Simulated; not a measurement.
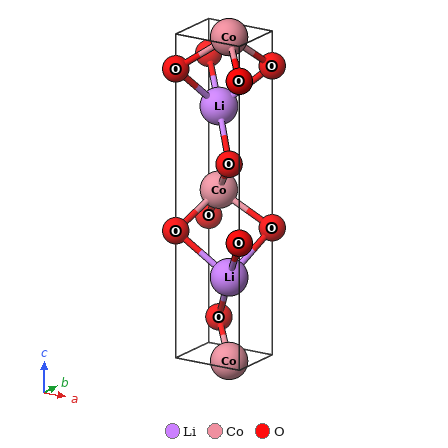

System: LiCoO₂, space group P6_3mc (No. 186). The picture shows the cell.

Starting cell:
```xyz
8
Lattice="2.8022 0.0000 0.0000 -1.4011 2.4268 0.0000 0.0000 0.0000 9.3840" Properties=species:S:1:pos:R:3 pbc="T T T"
Li    0.0000    1.6179    7.1185
Li    1.4011    0.8089    2.4264
Co    0.0000    1.6179    4.6945
Co    1.4011    0.8089    0.0025
O     0.0000    0.0000    3.6830
O     0.0000    0.0000    8.3751
O     0.0000    1.6179    1.0099
O     1.4011    0.8089    5.7019
```

Calculation: Born effective charges by linear response at the zone centre, in units of the proton charge, Cartesian axes of the given cell; DFT, PBEsol, plane waves, PAW. Level: PBEsol, no spin polarisation.

periodic directions 3; potentials PAW; wave cutoff 420 eV; k mesh 9×9×2.

What does the calculation give for the mean Born effective charge of each atom? The cases: Li 1; Li 2; Co 1; Co 2; O 1; O 2; O 3; O 4.

Co 1 and Co 2 share the largest size, 2.16 e, and the charges add up to 0.00 e. Co 1 and Co 2 are equally anisotropic; for Co 1: its diagonal components run from 0.97 to 2.75 e.

| atom | mean Born effective charge (e) | Born charge xx (e) | Born charge zz (e) |
| --- | --- | --- | --- |
| Li 1 | 1.30 | 1.078 | 1.751 |
| Li 2 | 1.30 | 1.078 | 1.751 |
| Co 1 | 2.16 | 2.752 | 0.969 |
| Co 2 | 2.16 | 2.752 | 0.969 |
| O 1 | −1.82 | −2.032 | −1.389 |
| O 2 | −1.82 | −2.032 | −1.389 |
| O 3 | −1.64 | −1.798 | −1.331 |
| O 4 | −1.64 | −1.798 | −1.331 |

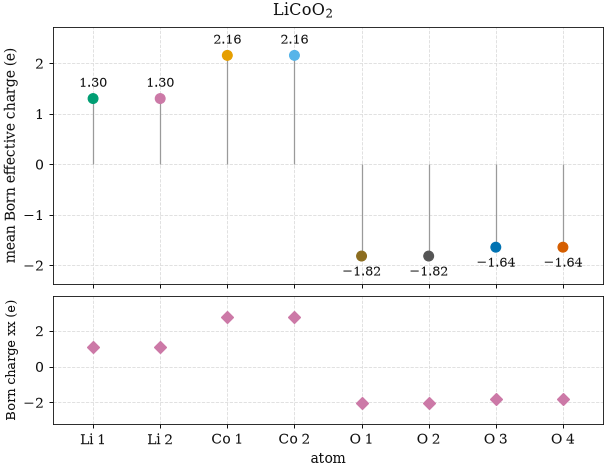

Note: run without spin, though Co often carries a moment.

Time and hardware: the PBEsol phonon run behind this took 75 s on 4 threads of Arm Neoverse V1, with a peak memory of 0.88 GiB. Command: `dft run input.yaml --threads 4 --pin off --max-ram 7372MiB --backend cpu --events-out ev --progress --plain --runs-dir out`. The host was shared, and the program was a development build.
